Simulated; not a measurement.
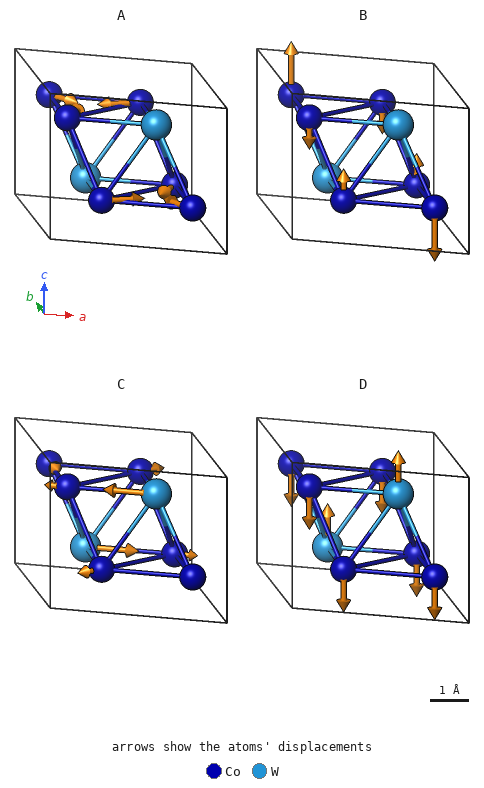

Four optical modes of a crystal of Co3W at the zone centre, in no order (one member of each degenerate set). Displacements are drawn as orange arrows; their common scale and sign are arbitrary. A ball-and-stick model of the cell of the calculation, seen slightly off an axis.

Computed with DFT LDA, scalar-relativistic, plane waves, PAW. Set-up: plane-wave cutoff 420 eV; k-point mesh 12 × 12 × 10; occupations fermi dirac; smearing width 0.15 eV; no spin polarisation.

The frequencies depend somewhat on the k-mesh and the smearing.

Rank the modes by frequency, softest first.

C (113 cm⁻¹), D (190 cm⁻¹), B (221 cm⁻¹), A (308 cm⁻¹). C, E₂g: Atoms of one kind move against one another, with no net shift of any sublattice; the kinetic energy is shared as W 88 %, Co 12 %. D, A₂u: The Co sublattice moves against the W sublattice, along c; the kinetic energy is shared as Co 51 %, W 49 %. B, E₁g: The W atoms stay at rest; all motion is along c; atoms of one kind move against one another, with no net shift of their sublattice. A, A₁g: The W atoms stay at rest; atoms of one kind move against one another, with no net shift of their sublattice. The crystal is metallic in this run.

Limits of the set-up: an element that often carries a moment was run without spin polarisation.

Time and hardware: the LDA phonon run behind this took 4 min of wall time on 4 threads of virtual AMD Turin (Zen 5), with a peak memory of 5.4 GiB. Launch command: `dft run input.yaml --threads 4 --pin off --max-ram 12288MiB --backend cpu --events-out ev --progress --plain --runs-dir out`. The host was shared, so the time is rough. The program was a development build.
